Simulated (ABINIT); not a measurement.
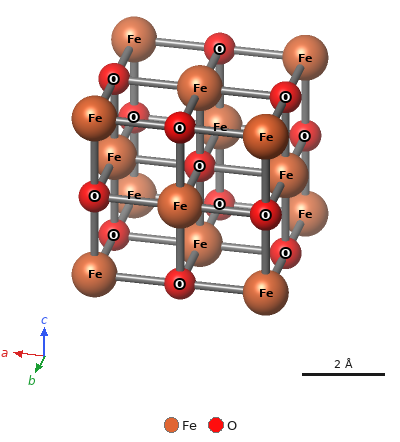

Fig. 1: The structure as given in the input (ball-and-stick view of the cell 4 times as large as that of the calculation, set on its symmetry axes, seen at an oblique angle). An atom can appear more than once, as a periodic image.

**FeO: geometry relaxation (part 1 of 3)**

- system: FeO (Fm-3m, 2 atoms in the cell)
- method: Kohn-Sham DFT of a periodic cell, LDA, JTH PAW LDA v2.0, spin-polarised (ABINIT 10.8.3)

The structure derives from an entry of the Crystallography Open Database.

## What the program printed
```
.Version 10.8.3 of ABINIT
 Symmetries : space group Fm -3 m (#225); Bravais cF (face-center cubic)
================================================================================
 Values of the parameters that define the memory need of the present run
     intxc =       0    ionmov =       2      iscf =      17    lmnmax =      18
     lnmax =       6     mgfft =      30  mpssoang =       3    mqgrid =    3001
     natom =       2  nloc_mem =       2    nspden =       2   nspinor =       1
    nsppol =       2      nsym =      48    n1xccc =       1    ntypat =       2
    occopt =       3   xclevel =       1
       mpw =        1088          nfft =       27000          nkpt =          29
 PAW method is used; the additional fine FFT grid is defined by:
   mgfftf=        40    nfftf =     64000
================================================================================
================================================================================

--------------------------------------------------------------------------------
------------- Echo of variables that govern the present computation ------------
--------------------------------------------------------------------------------
 -outvars: echo values of preprocessed input variables --------
            acell      5.7602554485E+00  5.7602554485E+00  5.7602554485E+00 Bohr
              amu      5.58470000E+01  1.59994000E+01
          chkprim           0
      chksymtnons           0
          dilatmx      1.08000000E+00
             ecut      2.60000000E+01 Hartree
           ecutsm      5.00000000E-01 Hartree
           ionmov           2
              ixc           7
         kptrlatt        8    0    0      0    8    0      0    0    8
          kptrlen      4.60820436E+01
            natom           2
            nband          16
            ngfft          30      30      30
          ngfftdg          40      40      40
             nkpt          29
           nspden           2
           nsppol           2
            nstep          80
             nsym          48
            ntime          50
           ntypat           2
           occopt           3
          optcell           2
        pawecutdg      4.80000000E+01 Hartree
           prtden           0
        prtebands           0
           prteig           0
            prtwf           0
            rprim      0.0000000000E+00  7.0710678120E-01  7.0710678120E-01
                       7.0710678120E-01  0.0000000000E+00  7.0710678120E-01
                       7.0710678120E-01  7.0710678120E-01  0.0000000000E+00
          spgroup         225
           spinat      0.0000000000E+00  0.0000000000E+00  3.0000000000E+00
                       0.0000000000E+00  0.0000000000E+00  0.0000000000E+00
           tolmxf      2.00000000E-05
           tolsym      1.00000000E-06
           tolvrs      1.00000000E-10
           tsmear      1.83746611E-03 Hartree
            typat      1  2
           useylm           1
           xangst      0.0000000000E+00  0.0000000000E+00  0.0000000000E+00
                       2.1553999986E+00  2.1553999986E+00  2.1553999986E+00
            xcart      0.0000000000E+00  0.0000000000E+00  0.0000000000E+00
                       4.0731156891E+00  4.0731156891E+00  4.0731156891E+00
             xred      0.0000000000E+00  0.0000000000E+00  0.0000000000E+00
                       5.0000000000E-01  5.0000000000E-01  5.0000000000E-01
            znucl       26.00000    8.00000

================================================================================

 chkinp: Checking input parameters for consistency.

================================================================================
== DATASET  1 ==================================================================

--- !DatasetInfo
iteration_state: {dtset: 1, }
dimensions: {natom: 2, nkpt: 29, mband: 16, nsppol: 2, nspinor: 1, nspden: 2, mpw: 1088, }
cutoff_energies: {ecut:  26.0, pawecutdg:  48.0, }
electrons: {nelect:   2.20000000E+01, charge:   0.00000000E+00, occopt:   3.00000000E+00, tsmear:   1.83746611E-03, }
meta: {optdriver: 0, ionmov: 2, optcell: 2, iscf: 17, paral_kgb: 0, }
...

 Exchange-correlation functional for the present dataset will be:
  LDA: Perdew-Wang 92 LSD fit to Ceperley-Alder data - ixc=7
  J.P.Perdew and Y.Wang, PRB 45, 13244 (1992)

 Real(R)+Recip(G) space primitive vectors, cartesian coordinates (Bohr,Bohr^-1):
 R(1)=  0.0000000  4.0731157  4.0731157  G(1)= -0.1227561  0.1227561  0.1227561
 R(2)=  4.0731157  0.0000000  4.0731157  G(2)=  0.1227561 -0.1227561  0.1227561
 R(3)=  4.0731157  4.0731157  0.0000000  G(3)=  0.1227561  0.1227561 -0.1227561
 Unit cell volume ucvol=  1.3514819E+02 bohr^3
 Angles (23,13,12)=  6.00000000E+01  6.00000000E+01  6.00000000E+01 degrees

 Coarse grid specifications (used for wave-functions):

 getcut: wavevector=  0.0000  0.0000  0.0000  ngfft=  30  30  30
         ecut(hartree)=     30.326   => boxcut(ratio)=   2.10323

 Fine grid specifications (used for densities):

 getcut: wavevector=  0.0000  0.0000  0.0000  ngfft=  40  40  40
         ecut(hartree)=     55.987   => boxcut(ratio)=   2.06162

--- Pseudopotential description ------------------------------------------------
- pspini: atom type   1  psp file is ./Fe.LDA_PW-JTH.xml
 Pseudopotential format is: paw10
 basis_size (lnmax)=  6 (lmn_size= 18), orbitals=   0   0   1   1   2   2
 Spheres core radius: rc_sph= 2.11531574
 Shapefunction is SIN type: shapef(r)=[sin(pi*r/rshp)/(pi*r/rshp)]**2
 Radius for shape functions =  1.80687083
 Compensation charge density is not taken into account in XC energy/potential

- pspini: atom type   2  psp file is ./O.LDA_PW-JTH.xml
 Pseudopotential format is: paw10
 basis_size (lnmax)=  4 (lmn_size=  8), orbitals=   0   0   1   1
 Spheres core radius: rc_sph= 1.41465230
 Shapefunction is SIN type: shapef(r)=[sin(pi*r/rshp)/(pi*r/rshp)]**2
 Radius for shape functions =  1.20231231
 Compensation charge density is not taken into account in XC energy/potential

   7.69432566E+02                                ecore*ucvol(ha*bohr**3)
--------------------------------------------------------------------------------

================================================================================

=== [ionmov= 2] Broyden-Fletcher-Goldfarb-Shanno method (forces)
================================================================================

--- Iteration: ( 1/50) Internal Cycle: (1/1)
--------------------------------------------------------------------------------

---SELF-CONSISTENT-FIELD CONVERGENCE--------------------------------------------

--- !BeginCycle
iteration_state: {dtset: 1, itime: 1, icycle: 1, }
solver: {iscf: 17, nstep: 80, nline: 4, wfoptalg: 10, }
tolerances: {tolvrs: 1.00E-10, }
...

     iter   Etot(hartree)      deltaE(h)  residm     nres2   difmagsph maxmagsph
 ETOT  1  -138.86897398208    -1.389E+02 2.118E+01 4.189E+02 1.320E+00 1.320E+00
 ETOT  2  -142.40547190734    -3.536E+00 1.614E-01 1.965E+03 1.275E+00 4.504E-02
 ETOT  3  -140.65181472808     1.754E+00 8.661E-01 3.008E+01 2.499E+00 2.544E+00
 ETOT  4  -140.67795453957    -2.614E-02 5.632E-02 2.205E+01 1.310E-01 2.675E+00
 ETOT  5  -140.67636279958     1.592E-03 7.662E-02 9.744E+00 1.500E-01 2.825E+00
 ETOT  6  -140.67748823326    -1.125E-03 3.218E-03 9.075E+00 1.595E-01 2.984E+00
 ETOT  7  -140.67669263689     7.956E-04 2.413E-04 1.001E+01 9.739E-02 2.887E+00
 ETOT  8  -140.68419358402    -7.501E-03 7.037E-04 4.626E+00 4.843E-01 3.371E+00
 ETOT  9  -140.68380654286     3.870E-04 1.363E-03 3.147E+00 1.792E-01 3.550E+00
 ETOT 10  -140.68118085705     2.626E-03 2.931E-04 3.622E+00 2.512E-02 3.576E+00
 ETOT 11  -140.68423332341    -3.052E-03 1.391E-03 6.292E-01 2.817E-02 3.547E+00
 ETOT 12  -140.68449630750    -2.630E-04 6.374E-05 5.124E-01 6.846E-03 3.554E+00
 ETOT 13  -140.68447604386     2.026E-05 4.082E-05 4.624E-01 2.056E-03 3.552E+00
 ETOT 14  -140.68470486548    -2.288E-04 9.368E-05 1.305E-02 1.303E-02 3.554E+00
 ETOT 15  -140.68469672349     8.142E-06 1.903E-06 2.610E-02 2.598E-03 3.555E+00
 ETOT 16  -140.68471596708    -1.924E-05 2.805E-05 2.632E-03 2.372E-03 3.556E+00
 ETOT 17  -140.68471932759    -3.361E-06 3.127E-06 2.274E-03 1.519E-03 3.557E+00
 ETOT 18  -140.68471854397     7.836E-07 1.434E-07 4.680E-04 9.454E-04 3.556E+00
 ETOT 19  -140.68471833124     2.127E-07 6.348E-08 2.238E-05 2.298E-04 3.556E+00
 ETOT 20  -140.68471834354    -1.231E-08 2.689E-08 2.008E-05 2.477E-04 3.556E+00
 ETOT 21  -140.68471833162     1.192E-08 3.690E-09 1.638E-06 4.320E-05 3.556E+00
 ETOT 22  -140.68471833082     7.995E-10 4.183E-09 1.103E-07 1.958E-05 3.556E+00
 ETOT 23  -140.68471833076     6.634E-11 5.269E-10 4.219E-09 8.071E-06 3.556E+00
 ETOT 24  -140.68471833076    -5.372E-12 1.754E-10 1.472E-10 1.213E-06 3.556E+00
 ETOT 25  -140.68471833076    -2.842E-14 4.265E-11 4.348E-11 3.388E-07 3.556E+00

 At SCF step   25       nres2   =  4.35E-11 < tolvrs=  1.00E-10 =>converged.

 Cartesian components of stress tensor (hartree/bohr^3)
  sigma(1 1)=  5.26573051E-04  sigma(3 2)=  0.00000000E+00
  sigma(2 2)=  5.26573051E-04  sigma(3 1)=  0.00000000E+00
  sigma(3 3)=  5.26573051E-04  sigma(2 1)=  0.00000000E+00

--- !ResultsGS
iteration_state: {dtset: 1, itime: 1, icycle: 1, }
comment   : Summary of ground state results
lattice_vectors:
- [  0.0000000,   4.0731157,   4.0731157, ]
- [  4.0731157,   0.0000000,   4.0731157, ]
- [  4.0731157,   4.0731157,   0.0000000, ]
lattice_lengths: [   5.76026,    5.76026,    5.76026, ]
lattice_angles: [ 60.000,  60.000,  60.000, ] # degrees, (23, 13, 12)
lattice_volume:   1.3514819E+02
convergence: {deltae: -2.842E-14, res2:  4.348E-11, residm:  4.265E-11, diffor: null, }
etotal    :  -1.40684718E+02
entropy   :   0.00000000E+00
fermie    :   2.96322184E-01
cartesian_stress_tensor: # hartree/bohr^3
- [  5.26573051E-04,   0.00000000E+00,   0.00000000E+00, ]
- [  0.00000000E+00,   5.26573051E-04,   0.00000000E+00, ]
- [  0.00000000E+00,   0.00000000E+00,   5.26573051E-04, ]
pressure_GPa:  -1.5492E+01
xred      :
- [  0.0000E+00,   0.0000E+00,   0.0000E+00, Fe]
- [  5.0000E-01,   5.0000E-01,   5.0000E-01,  O]
cartesian_forces: # hartree/bohr
- [ -0.00000000E+00,  -0.00000000E+00,  -0.00000000E+00, ]
- [ -0.00000000E+00,  -0.00000000E+00,  -0.00000000E+00, ]
force_length_stats: {min:   0.00000000E+00, max:   0.00000000E+00, mean:   0.00000000E+00, }
...

 Integrated electronic and magnetization densities in atomic spheres:
 ------------------------------------------------------------------------------------------------------------
 Radius=ratsph(iatom), smearing ratsm=  0.0000. Diff(up-dn)=approximate z local magnetic moment.
    Atom    Radius    up_density   dn_density  Total(up+dn)  Diff(up-dn)
    1 Fe   2.11532     8.855611     5.299626     14.155236     3.555985
    2  O   1.41465     2.377562     2.081353      4.458915     0.296208
 ------------------------------------------------------------------------------------------------------------
  Sum:                11.233172     7.380979     18.614152     3.852193
 Total magnetization (from the atomic spheres):                3.852193
 Total magnetization (exact up - dn):                          3.999256

---OUTPUT-----------------------------------------------------------------------

 Cartesian coordinates (xcart) [bohr]
  0.00000000000000E+00  0.00000000000000E+00  0.00000000000000E+00
  4.07311568907860E+00  4.07311568907860E+00  4.07311568907860E+00
 Reduced coordinates (xred)
  0.00000000000000E+00  0.00000000000000E+00  0.00000000000000E+00
  5.00000000000000E-01  5.00000000000000E-01  5.00000000000000E-01
 Cartesian forces (fcart) [Ha/bohr]; max,rms= 0.00000E+00 0.00000E+00 (free atoms)
 -0.00000000000000E+00 -0.00000000000000E+00 -0.00000000000000E+00
 -0.00000000000000E+00 -0.00000000000000E+00 -0.00000000000000E+00
 Gradient of E wrt nuclear positions in reduced coordinates (gred)
  0.00000000000000E+00  0.00000000000000E+00  0.00000000000000E+00
  0.00000000000000E+00  0.00000000000000E+00  0.00000000000000E+00
 Scale of Primitive Cell (acell) [bohr]
  5.76025544850000E+00  5.76025544850000E+00  5.76025544850000E+00
 Real space primitive translations (rprimd) [bohr]
  0.00000000000000E+00  4.07311568907860E+00  4.07311568907860E+00
  4.07311568907860E+00  0.00000000000000E+00  4.07311568907860E+00
  4.07311568907860E+00  4.07311568907860E+00  0.00000000000000E+00
 Unitary Cell Volume (ucvol) [Bohr^3]=  1.35148189586200E+02
 Angles (23,13,12)= [degrees]
  6.00000000000000E+01  6.00000000000000E+01  6.00000000000000E+01
 Lengths [Bohr]
  5.76025544860959E+00  5.76025544860959E+00  5.76025544860959E+00
 Stress tensor in cartesian coordinates (strten) [Ha/bohr^3]
  5.26573051023826E-04  0.00000000000000E+00  0.00000000000000E+00
  0.00000000000000E+00  5.26573051023813E-04  0.00000000000000E+00
  0.00000000000000E+00  0.00000000000000E+00  5.26573051023833E-04
 Total energy (etotal) [Ha]= -1.40684718330764E+02

--- Iteration: ( 2/50) Internal Cycle: (1/1)
--------------------------------------------------------------------------------

---SELF-CONSISTENT-FIELD CONVERGENCE--------------------------------------------

--- !BeginCycle
iteration_state: {dtset: 1, itime: 2, icycle: 1, }
solver: {iscf: 17, nstep: 80, nline: 4, wfoptalg: 10, }
tolerances: {tolvrs: 1.00E-10, }
...
```

The command was `abinit run.abi > log 2>&1`.
